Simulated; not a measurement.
Run report: Sb, field-gradient calculation

The run: field-gradient calculation of Sb (I4/mmm, 1 atom in the cell). Method and program: DFT, PBE, PAW with the program's default frozen-core files, scalar-relativistic, no spin polarisation.

The structure derives from an entry of the Crystallography Open Database. Its volume is 0.94 times that of the source entry. It belongs to a series of runs on one base structure; here: volume scaled by 0.94, PAW files. Figures and captions count atoms from 1; the log counts them from 0 in places.

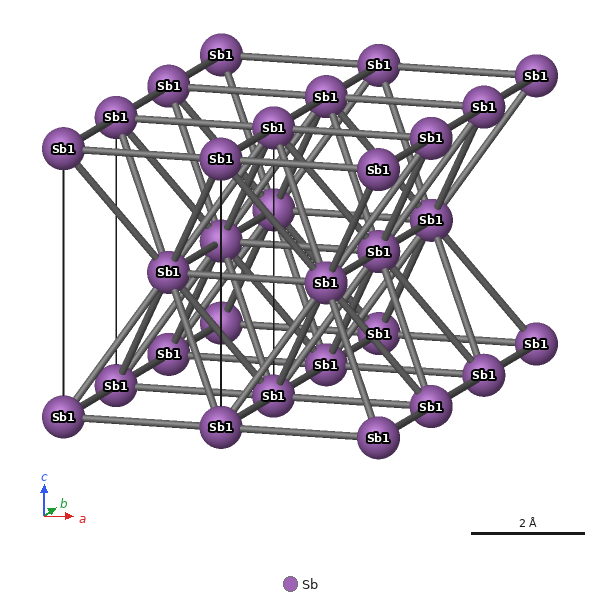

*The structure (ball-and-stick view of the cell 2 times as large as that of the calculation, set on its symmetry axes, repeated 2 × 3 × 1, seen slightly off an axis; atoms are numbered from 1 in the order of the input).*

Near neighbours in the crystal (not all of them lie inside the picture): Sb has 12 Sb at 2.95 to 3.20 Å.

**Results in brief**

```json
{"quantity": "outcome", "value": "converged"}
{"quantity": "space group (tolerance 0.01 Å)", "value": "I4/mmm (139)"}
{"quantity": "electrons treated", "value": "15"}
{"quantity": "free energy", "value": "−6483.7300 eV"}
{"quantity": "Fermi energy", "value": "16.128 eV"}
{"quantity": "pressure", "value": "28.86 GPa"}
{"quantity": "field gradient V_zz (10²¹ V/m²)", "value": "Sb 3.58"}
{"quantity": "largest force (length of the vector)", "value": "under 0.001 eV/Å"}
{"quantity": "hardware", "value": "1 thread of Intel Xeon (Sapphire Rapids), 64 GiB of memory available, shared host"}
{"quantity": "wall time", "value": "8.8 s"}
{"quantity": "peak memory", "value": "0.51 GiB"}
```

**Notes**

Warnings of the run: the field gradients leave out spin–orbit coupling. The cell is under a pressure of 29 GPa at this level, so it is not at its volume of zero pressure.

**Input**
```yaml
crystal:
  lattice:
    - [-1.4742770936, 1.4742770936, 2.4293735496]
    - [1.4742770936, -1.4742770936, 2.4293735496]
    - [1.4742770936, 1.4742770936, -2.4293735496]
  atoms:
    - { symbol: Sb, position: [0.0, 0.0, 0.0] }
kpoints:
  mp_grid: { grid: [19, 19, 19] }
scf:
  occupations: { method: fermi_dirac, width: 0.05 }
hamiltonian:
  xc: pbe
  pseudopotentials: { kind: paw }
output:
  forces: true
  stress: true
  eigenvalues: true
  efg: { contact_densities: true }
  write_density: true
  write_potential: true
  elf: true
  volumetric_format: npy
```

Launched with:
```bash
dft run input.yaml --threads 1 --pin off --max-ram 3072MiB --backend cpu --events-out ev --progress --plain --runs-dir out
```

**What the program printed**
```
Sb: output.efg is read without spin–orbit coupling, which moves field gradients at and beside such atoms by some per cent and up to a factor of two; PAW files take it under magnetization.noncollinear and magnetization.spin_orbit
Engine: dft, x86_64-unknown-linux-gnu
Pseudopotentials: kind: paw
Pseudopotential: Sb, paw, valence charge 15, recommended cutoff 420 eV (normal), Sb.paw
Functional definition: PBE
  parameter kappa = 0.804
  parameter beta = 0.06672455060314922
  exchange = pbe_x(kappa = kappa, mu = beta*pi^2/3)
  correlation = pbe_c(beta = beta)
Crystal: 1 atoms, lattice volume = 21.121 Å³
Basis set: ecut = 420 eV, 413 PW (Γ), exchange–correlation on 48×48×48 points (8 copies of the dense FFT grid, shifted against one another)
Bands: 12, of which v1, the nominal top of the filled ones, is band 8 counted from 1 (7 counted from 0)
Symmetry: 16 space group operations
Space group: I4/mmm (ITA 139), of the structure as read, at distance tolerance 2.8e-5 Å
k-points: 550 of 6859
Non-local potential: Sb, projectors of the file, l = 0: 2, l = 1: 2, l = 2: 2, l = 3: 2
PAW form: soft (Blöchl's): semilocal exchange-correlation on the pseudo side does not see the compensation charge
PAW one-centre angular grid: Sb, 590 points (default); XC on 64 Gauss nodes
Initial density: superposition of atomic densities (neutral atoms: chi_scale 0, normalization atom), corrected by the library's trained network
Initial wavefunctions: pseudopotential atomic-orbital guess
Functional: x = pbe(κ = 0.804, μ = 0.2195149727645171), c = pbe(β = 0.06672455060314922)
SCF iter   1: F=—  HF=-6483.730296 eV  |F-HF|=—  |Δ(HF+E_count)|=         —  Δρ=2.09e-3  dr2=7.07e-4  ethr=1.77e-3  ⟨swp⟩=5.0  Hψ=38769  notcnv=0
preconditioner: auto → none  [metal: Δε(μ)=0.029 eV  Ē_g=29.811 eV  σ=0.050 eV  W_gap=0.14  n_scr=8 (ndim 8)  ℏωp=31.3 eV  f_vac=0.000  D(μ)=0.48/eV (n_scr^D=0)  sad-step TF]
SCF iter   2: F=—  HF=-6483.729999 eV  |F-HF|=—  |Δ(HF+E_count)|=   2.96e-4  Δρ=1.39e-3  dr2=3.18e-4  ethr=4.71e-6  ⟨swp⟩=2.0  Hψ=13482  notcnv=0
SCF iter   3: F=—  HF=-6483.730060 eV  |F-HF|=—  |Δ(HF+E_count)|=   6.06e-5  Δρ=4.76e-4  dr2=3.55e-5  ethr=2.12e-6  ⟨swp⟩=2.8  Hψ=10079  notcnv=0
SCF iter   4: F=—  HF=-6483.730039 eV  |F-HF|=—  |Δ(HF+E_count)|=   2.05e-5  Δρ=1.46e-4  dr2=3.30e-6  ethr=2.36e-7  ⟨swp⟩=2.1  Hψ=10306  notcnv=0
SCF iter   5: F=—  HF=-6483.730038 eV  |F-HF|=—  |Δ(HF+E_count)|=   1.63e-6  Δρ=3.65e-5  dr2=2.15e-7  ethr=2.20e-8  ⟨swp⟩=2.0  Hψ=10522  notcnv=0
SCF iter   6: F=-6483.730038 eV  HF=-6483.730038 eV  |F-HF|=2.89e-8  |Δ(HF+E_count)|=   1.51e-7  Δρ=1.16e-5  dr2=2.08e-8  ethr=6.67e-10  ⟨swp⟩=8.9  Hψ=42842  notcnv=0
SCF 1 converged in 6 iterations: F = -6483.730038 eV  dr2 = 2.08e-8
  greatest PAW one-centre occupation: 0.996 electrons in one spin orbital (limit 2), on the Sb atom at site 0 (counted from 0), in its partial waves of l = 2
```

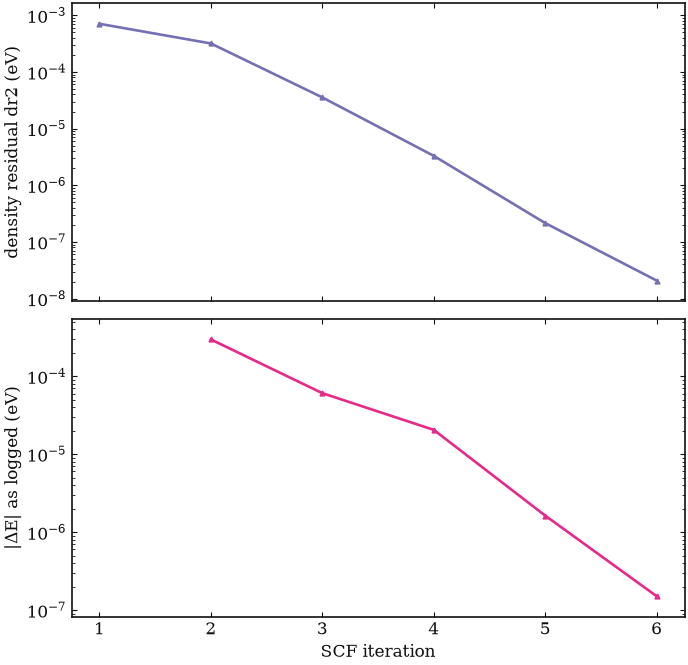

*Convergence of the self-consistent field: density residual dr2 and size of the energy change against the SCF iteration.*

The residual falls at every step.

```
SCF converged after 6 iterations
Free energy (F): -6483.730038 eV
Harris-Foulkes:  -6483.730038 eV  (|F-HF|=2.89e-8)
Internal energy: -6483.725939 eV  (E = F + TS)
E sigma→0 (E₀):  -6483.727988 eV
Entropy (-TS):   -0.004098 eV (-4.098 meV/atom)
Fermi energy:    16.127668 eV
--- Per-component energies (eV) ---
  E_band       = -83.849019
  E_kinetic    = 211.623650
  E_local      = -1236.493298  (includes V_loc(G=0)·N_el)
  E_nonlocal   = 362.722388
  E_hartree    = 585.886737
  E_xc         = -140.784885
  E_vxc        = -99.408522  (∫ρ·V_xc dr)
  E_paw        = -4575.291315  (= ΣΔE_a)
  E_vpaw       = -494.073776  (= ΣTr[D̂ρ^β])
  E_aug_tail   = -0.000002  (compensation charges beyond the density's cutoff)
  E_ewald      = -1691.389215
  E_smearing   = -0.004098  (= −TS)
  E_closure    = 0.000000  (closes the sum)
  Σ components = -6483.730038   (vs F -6483.730038, Δ=0.00e0)
--- Forces (eV/Å), atoms counted from 1 ---
  atom   1  Sb     0.00000000     0.00000000    -0.00000000
  max |Σ_I F_I| component: 8.63e-32 eV/Å
--- Stress (GPa, compression-positive) ---
       30.030143       0.000000       0.000000
        0.000000      30.030143      -0.000000
       -0.000000      -0.000000      26.529968
  P = ⅓ Tr σ = 28.8634 GPa (288.634 kbar)
--- PAW observables at the nuclei: V_zz in 10²¹ V/m², potentials from the cell's mean, atoms counted from 1 ---
  atom   1  Sb V_zz =    +3.575013   η = 0.0000   by run symmetry: allowed
            electrostatic potential = -8416.963660 V   contact ρ = 1350138.133030 e/Å³
--- Band table (eV; the first three rows and the last of 550) ---
  k-point 0: bands = ["-13.5618", "-13.4379", "-13.4106", "-13.4106", "-13.3085", "0.9499", "23.1775", "23.3565", "23.3565", "26.3766", "27.3269", "28.1628"]
  k-point 1: bands = ["-13.5520", "-13.4343", "-13.4140", "-13.4081", "-13.3122", "1.0509", "22.6646", "22.7710", "22.9906", "25.6447", "27.7396", "28.1318"]
  k-point 2: bands = ["-13.5237", "-13.4245", "-13.4236", "-13.4007", "-13.3228", "1.3542", "21.3369", "21.8180", "22.1054", "24.5253", "27.8071", "29.7951"]
  k-point 549: bands = ["-13.6148", "-13.4892", "-13.2746", "-13.2729", "-13.2717", "6.7879", "8.9161", "17.4822", "18.2104", "22.2432", "23.1563", "37.9396"]
```

**File rho_z.tsv**
```
# z_ang	rho[e/angstrom^3]
# format = dft-planar-average/11
# lattice	-1.474277094	1.474277094	2.429373550
# lattice	1.474277094	-1.474277094	2.429373550
# lattice	1.474277094	1.474277094	-2.429373550
# sites	1
# site	51	0.000000000	0.000000000	0.000000000
0.000000	1.490104e0
0.133391	1.437995e0
0.266782	1.295272e0
0.400173	1.096892e0
0.533564	8.849858e-1
0.666954	6.941882e-1
0.800345	5.433386e-1
0.933736	4.355937e-1
1.067127	3.641662e-1
1.200518	3.191195e-1
1.333909	2.919809e-1
1.467300	2.773932e-1
1.600691	2.727709e-1
1.734081	2.773932e-1
1.867472	2.919809e-1
2.000863	3.191195e-1
2.134254	3.641662e-1
2.267645	4.355937e-1
2.401036	5.433386e-1
2.534427	6.941882e-1
2.667818	8.849858e-1
2.801209	1.096892e0
2.934599	1.295272e0
3.067990	1.437995e0
```

**File v_z.tsv**
```
# z_ang	v_es[eV]	v_tot[eV]
# format = dft-planar-average/11
# xc	pbe
# density_cutoff_ev	1680
# datasets	Sb=:simpson_from_first_knot:soft
# lattice	-1.474277094	1.474277094	2.429373550
# lattice	1.474277094	-1.474277094	2.429373550
# lattice	1.474277094	1.474277094	-2.429373550
# sites	1
# site	51	0.000000000	0.000000000	0.000000000
0.000000	6.331493e0	-6.345581e0
0.133391	6.388888e0	-6.250358e0
0.266782	6.561950e0	-5.964424e0
0.400173	6.852779e0	-5.489796e0
0.533564	7.263320e0	-4.834776e0
0.666954	7.793439e0	-4.015198e0
0.800345	8.438110e0	-3.057263e0
0.933736	9.182787e0	-2.003399e0
1.067127	9.996033e0	-9.144280e-1
1.200518	1.082109e1	1.331889e-1
1.333909	1.156593e1	1.040974e0
1.467300	1.209963e1	1.675951e0
1.600691	1.229518e1	1.906313e0
1.734081	1.209963e1	1.675951e0
1.867472	1.156593e1	1.040974e0
2.000863	1.082109e1	1.331889e-1
2.134254	9.996033e0	-9.144280e-1
2.267645	9.182787e0	-2.003399e0
2.401036	8.438110e0	-3.057263e0
2.534427	7.793439e0	-4.015198e0
2.667818	7.263320e0	-4.834776e0
2.801209	6.852779e0	-5.489796e0
2.934599	6.561950e0	-5.964424e0
3.067990	6.388888e0	-6.250358e0
```

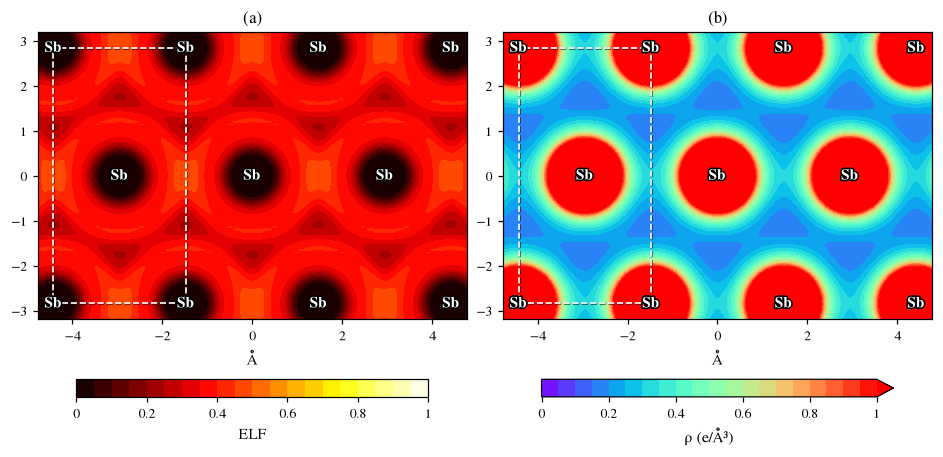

*(a) electron localisation function; (b) valence pseudo-density on the (011) plane of the conventional cell.*

The section cuts through Sb sites. Sb–Sb (2.95 Å): ρ at the midpoint is about 0.3 e/Å³; the ELF is about 0.50 at the midpoint, as expected for metallic bonding. Sb–Sb (3.20 Å): ρ at the midpoint is about 0.2 e/Å³; the ELF is about 0.30 at the midpoint; no localised pair between them. Away from the nuclei the density in this plane falls to 0.16 e/Å³ at its lowest. The fields are those of the smooth PAW valence density.
